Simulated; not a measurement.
System: LiAlO₂, space group R-3m (No. 166).

Starting cell:
```xyz
4
Lattice="1.3862 0.8003 4.6485 -1.3862 0.8003 4.6485 0.0000 -1.6006 4.6485" Properties=species:S:1:pos:R:3 pbc="T T T"
Li    0.0000    0.0000    0.0000
Al    0.0000    0.0000    6.9727
O     0.0000    0.0000    3.3379
O     0.0000    0.0000   10.6075
```

Computed with an electronic-structure code: homogeneous strain of a crystal along one Voigt pattern with engineering shear, fractional coordinates fixed, by plane-wave density functional theory with PAW datasets, free energies less that of the undisturbed cell; scalar-relativistic. Level: LDA, no spin polarisation.

- wave cutoff: 420 eV
- k mesh: 9×9×9
- occupations: Gaussian
- smearing width: 0.05 eV
- k shift: (0, 0, 0) (mesh steps)
- start: relaxed
- strain pattern: (0, 0, 0, 0, 0, 1) (xx yy zz yz xz xy with engineering shear)

The points at strain −0.015, −0.005, 0.01 and 0.02 follow from computed ones by symmetry.

What does the calculation give for the energy change and tensile stress summed over the strain pattern against strain? The strain takes the values −0.0200, −0.0150, −0.0100, −0.0050, 0.0000, 0.0050, 0.0100, 0.0125, 0.0150, 0.0175, 0.0200.

The energy change is 1.71 meV/atom at strain −0.0200 and 1.71 meV/atom at 0.0200; the lowest computed point is at strain 0.0000 (0.00 meV/atom), and no other minimum shows. The tensile stress summed over the strain pattern rises from −3.497 GPa at strain −0.0200 to 3.497 GPa at 0.0200, and changes sign near 0.0000. The slope of stress against strain at the start, which at zero pressure is the clamped-ion constant C66, is 175 GPa.

| strain | energy change (meV/atom) | tensile stress summed over the strain pattern (GPa) |
| --- | --- | --- |
| −0.0200 | 1.71 | −3.497 |
| −0.0150 | 0.96 | −2.621 |
| −0.0100 | 0.43 | −1.747 |
| −0.0050 | 0.11 | −0.873 |
| 0.0000 | 0.00 | 0.000 |
| 0.0050 | 0.11 | 0.873 |
| 0.0100 | 0.43 | 1.747 |
| 0.0125 | 0.67 | 2.184 |
| 0.0150 | 0.96 | 2.621 |
| 0.0175 | 1.30 | 3.059 |
| 0.0200 | 1.71 | 3.497 |

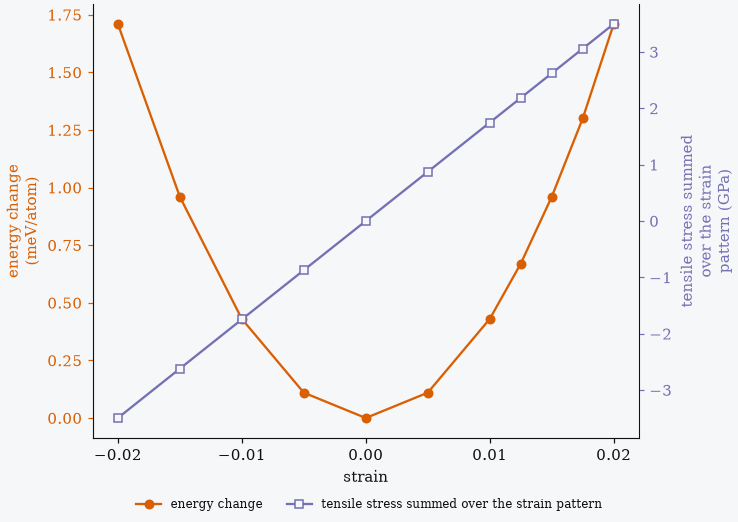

Caveats: odd k mesh can miss points on the zone edge.

Run times: 7 of the runs behind this (LDA single point; inputs of 4 atoms) needed 2.1 to 8.1 s of wall time each (median 8 s), on one thread (processor not recorded). The program was a development build.
